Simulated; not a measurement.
# Single-point calculation, with input and output: HfO$_{2}$ (part 1 of 2)

HfO$_{2}$ (slab, 12 atoms in the cell), computed with DFT PBE, scalar-relativistic, plane waves, PAW, no spin polarisation.

The structure derives from an entry of the Crystallography Open Database. It belongs to a series of runs on one base structure; here: (1 1 1) slab cut from the bulk. Figures and captions count atoms from 1; the log counts them from 0 in places.

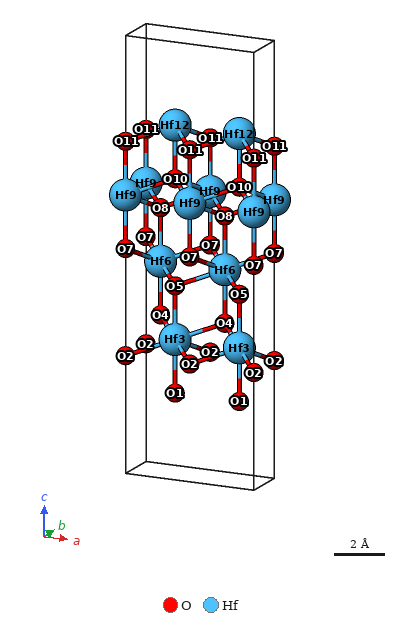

Figure 1. The structure (ball-and-stick view of the 2 × 1 repeat of the cell, with the vacuum cut short, seen slightly off an axis; atoms are numbered from 1 in the order of the input). An atom can appear more than once, as a periodic image. Near neighbours in the periodic cell (some may lie outside the picture): O has 1 Hf at 2.21 Å; O has 3 Hf at 2.21 Å; Hf has 8 O at 2.21 Å; O has 4 Hf at 2.21 Å; Hf has 4 O at 2.21 Å.

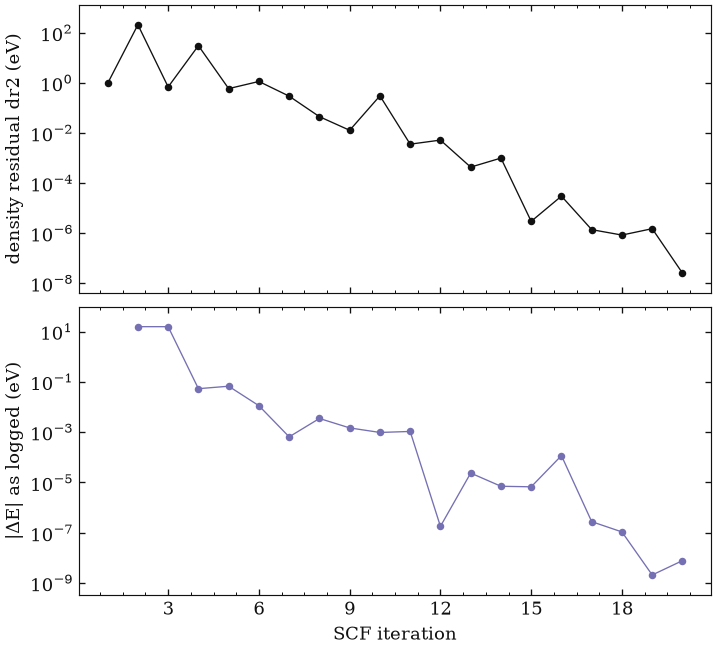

Figure 2. Convergence of the self-consistent field: density residual dr2 and size of the energy change against the SCF iteration. The residual falls unevenly and jumps up by a factor of two or more 5 times on the way down.

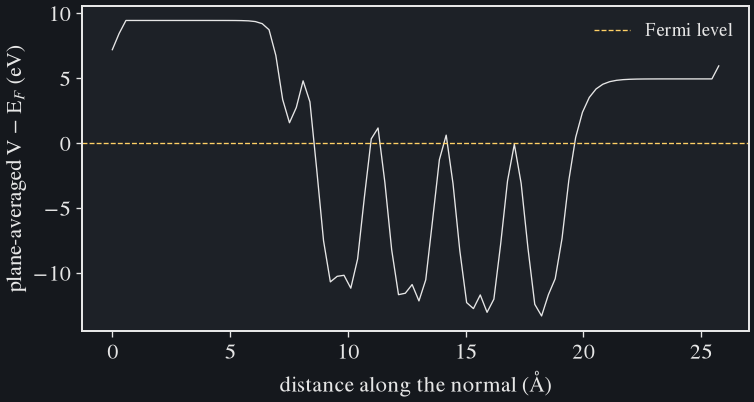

Figure 3. Plane average of the electrostatic potential energy of an electron across the cell, from the Fermi level. The vacuum level lies 4.91 eV above the Fermi level on the upper side and 9.41 eV on the lower.

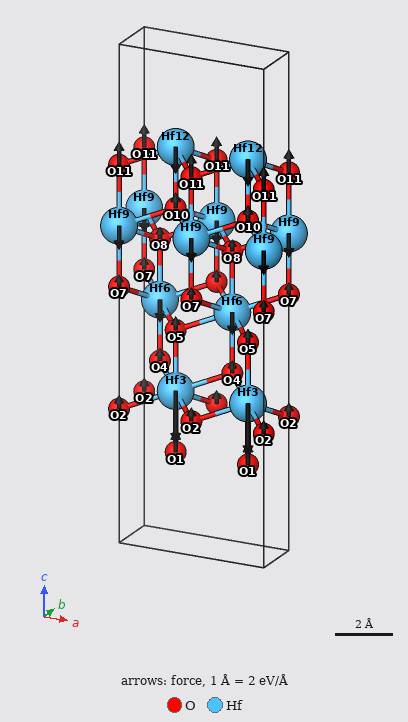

Figure 4. Forces on the atoms as black arrows (ball-and-stick view of the 2 × 1 repeat of the cell, with the vacuum cut short, seen slightly off an axis; atoms are numbered from 1 in the order of the input). The largest act on Hf3 (3.75 eV/Å); Hf12 (1.98 eV/Å); Hf9 (1.78 eV/Å); O11 (1.72 eV/Å), among others. The geometry is not a stationary point of this energy.

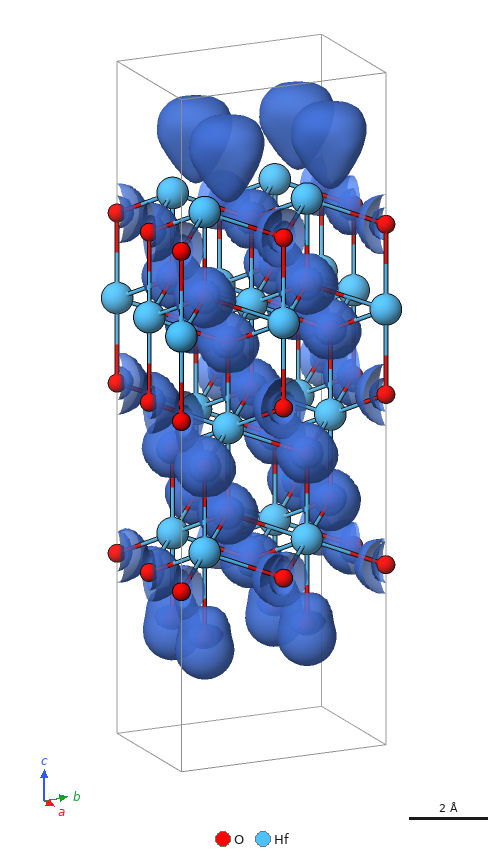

Figure 5. Isosurface of the electron localisation function at 0.75 (blue), seen slightly off an axis. Only the valence region is drawn (cores and ρ < 0.01 e/Å³ removed). Sticks mark near contacts. Along the contacts the grid gives the following. Hf–O (2.21 Å): the ELF is about 0.20 at the midpoint; no shared pair; the contact is polar. The plotted fields are those of the smooth pseudo-waves, so they aren't physical inside the PAW spheres.

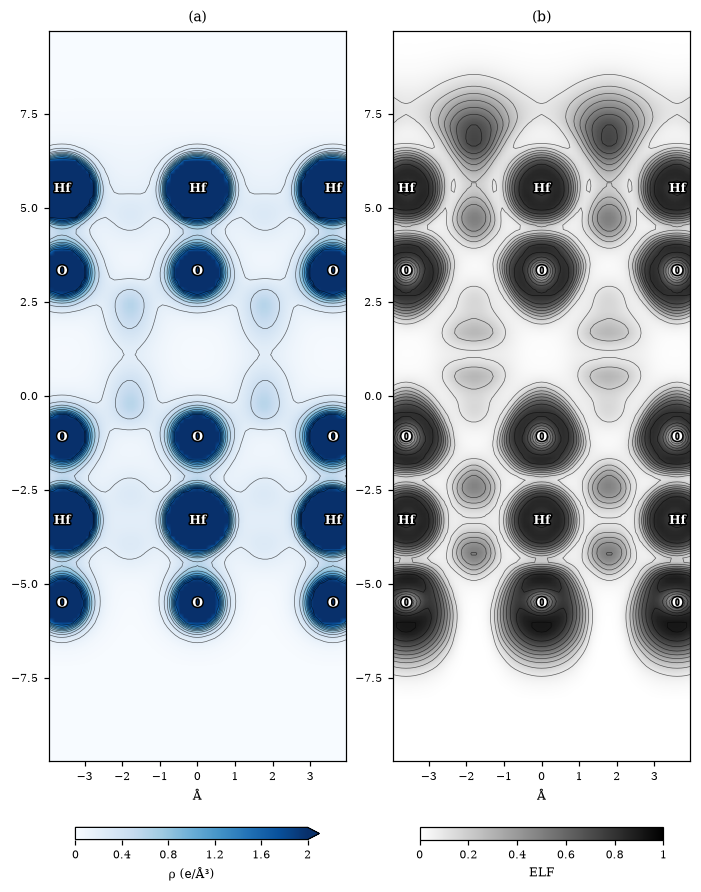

Figure 6. (a) valence charge density (pseudo); (b) electron localisation function on the (11̄0) plane of the calculation cell, a cut from vacuum to vacuum. The section cuts through O and Hf sites. Hf–O (2.21 Å): ρ at the midpoint is about 0.59 e/Å³; the ELF is about 0.20 at the midpoint; no shared pair; the contact is polar. The density dies away to nearly zero in the vacuum. The strong features right at Hf lie inside the PAW spheres (semicore, d or f shells) and say nothing about bonding.

The input and output of the run follow.

## Input
```yaml
crystal:
  lattice:
    - [3.6045556755, 0.0, 0.0]
    - [-1.8022778378, 3.1216367844, 0.0]
    - [0.0, 0.0, 26.0366526932]
  atoms:
    - { symbol: O, position: [0.6666666667, 0.3333333333, 0.2880554612] }
    - { symbol: O, position: [0.0, 0.0, 0.3445740049] }
    - { symbol: Hf, position: [0.6666666667, 0.3333333333, 0.3728332767] }
    - { symbol: O, position: [0.3333333333, 0.6666666667, 0.4010925486] }
    - { symbol: O, position: [0.6666666667, 0.3333333333, 0.4576110922] }
    - { symbol: Hf, position: [0.3333333333, 0.6666666667, 0.4858703641] }
    - { symbol: O, position: [0.0, 0.0, 0.5141296359] }
    - { symbol: O, position: [0.3333333333, 0.6666666667, 0.5706481796] }
    - { symbol: Hf, position: [0.0, 0.0, 0.5989074514] }
    - { symbol: O, position: [0.6666666667, 0.3333333333, 0.6271667233] }
    - { symbol: O, position: [0.0, 0.0, 0.6836852669] }
    - { symbol: Hf, position: [0.6666666667, 0.3333333333, 0.7119445388] }
basis:
  ecutwfc: 420
kpoints:
  mp_grid: { grid: [9, 9, 1] }
hamiltonian:
  xc: pbe
scf:
  occupations: { method: gaussian, width: 0.05 }
output:
  forces: true
  stress: true
  eigenvalues: true
  write_density: true
  write_potential: true
  elf: true
  volumetric_format: npy
efield:
  axis: 3
  dipole_correction: true
  ramp_width: 0.04
```

Launch command:
```bash
dft run input.yaml --threads 1 --pin off --max-ram 2560MiB --backend cpu --events-out ev --progress --plain --runs-dir out
```

## Log
```
Engine: dft, x86_64-unknown-linux-gnu
Pseudopotentials: kind: paw
Pseudopotential: O, paw, valence charge 6, recommended cutoff 420 eV (normal), O.paw
Pseudopotential: Hf, paw, valence charge 26, recommended cutoff 420 eV (normal), Hf.paw
Functional definition: PBE
  parameter kappa = 0.804
  parameter beta = 0.06672455060314922
  exchange = pbe_x(kappa = kappa, mu = beta*pi^2/3)
  correlation = pbe_c(beta = beta)
Crystal: 12 atoms, lattice volume = 292.967 Å³
Basis set: ecut = 420 eV, 5631 PW (Γ), exchange–correlation on 50×50×360 points (8 copies of the dense FFT grid, shifted against one another)
Bands: 92, of which v1, the nominal top of the filled ones, is band 76 counted from 1 (75 counted from 0)
Symmetry: 6 space group operations
Space group: P3m1 (ITA 156), of the structure as read, at distance tolerance 6.6e-5 Å
k-points: 12 of 81 (time reversal used)
Non-local potential: O, projectors of the file, l = 0: 2, l = 1: 2, l = 2: 1
Non-local potential: Hf, projectors of the file, l = 0: 3, l = 1: 2, l = 2: 2, l = 3: 3
PAW form: soft (Blöchl's): semilocal exchange-correlation on the pseudo side does not see the compensation charge
PAW one-centre angular grid: O, 110 points (default); XC on 64 Gauss nodes
PAW one-centre angular grid: Hf, 590 points (default); XC on 64 Gauss nodes
Initial density: superposition of atomic densities (neutral atoms: chi_scale 0, normalization atom), corrected by the library's trained network
Initial wavefunctions: pseudopotential atomic-orbital guess
Functional: x = pbe(κ = 0.804, μ = 0.2195149727645171), c = pbe(β = 0.06672455060314922)
```

Timing: the PBE single point behind this (12 atoms in its input) needed 54 s (wall time) on one thread of virtual AMD Turin (Zen 5), with a peak memory of 0.66 GiB. The host was shared, so the time is rough. The program was a development build.
